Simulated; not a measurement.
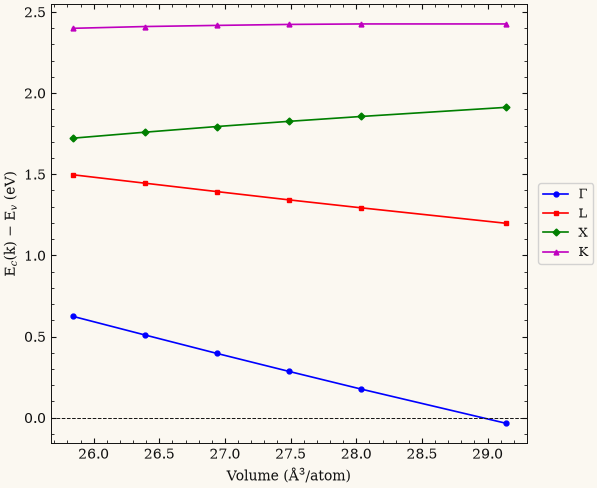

Lowest conduction level at each named k point, counted from the valence-band top at Γ. A negative value at Γ means that the s-like level, then filled, lies under the p-like triplet: the bands are inverted and there is no gap.

System: zincblende InAs, space group F-43m, 2 atoms in the primitive cell. The cell is scaled uniformly. Method: r2SCAN, all-electron LAPW, no spin polarisation, no spin-orbit coupling, 8×8×8 k mesh.

**How does each level move from 25.84 Å³/atom to 29.14 Å³/atom?**

Γ falls by 0.65 eV, L falls by 0.30 eV, X rises by 0.19 eV and K rises by 0.03 eV.

**What are the deformation potentials dE/d ln V?**

Straight lines against ln V have slopes of −5.5 eV at Γ, −2.5 eV at L, +1.6 eV at X and +0.2 eV at K.

**Which of these conduction levels is lowest, and does that change?**

The lowest is the one at Γ, over the whole range.

The values:
```csv
volume,Γ (eV),L (eV),X (eV),K (eV),pressure (GPa)
25.84 Å³/atom,0.62,1.50,1.72,2.40,7.1
26.39 Å³/atom,0.51,1.44,1.76,2.41,5.3
26.94 Å³/atom,0.40,1.39,1.79,2.42,3.7
27.49 Å³/atom,0.28,1.34,1.83,2.42,2.3
28.04 Å³/atom,0.18,1.29,1.86,2.43,1.0
29.14 Å³/atom,−0.03,1.20,1.91,2.43,−1.2
```

Spin-orbit coupling is left out, which matters for In and As. LDA, GGA and most meta-GGA functionals understate gaps. Measured InAs has a positive gap at its own volume; this functional understates it.

Wall-clock times with 2 atoms in the input: r2SCAN band structure, 31 s on one thread of Arm Neoverse V1; r2SCAN single point (5 runs), 42 to 50 s each on one thread of Intel Xeon at 2.5 GHz (Skylake/Cascade Lake). Launch command: `dft run input.yaml --threads 1 --pin off --max-ram 3072MiB --backend cpu --events-out ev --progress --plain --runs-dir out`. This isn't a like-for-like benchmark. The hosts were shared with other jobs. The program was a development build.
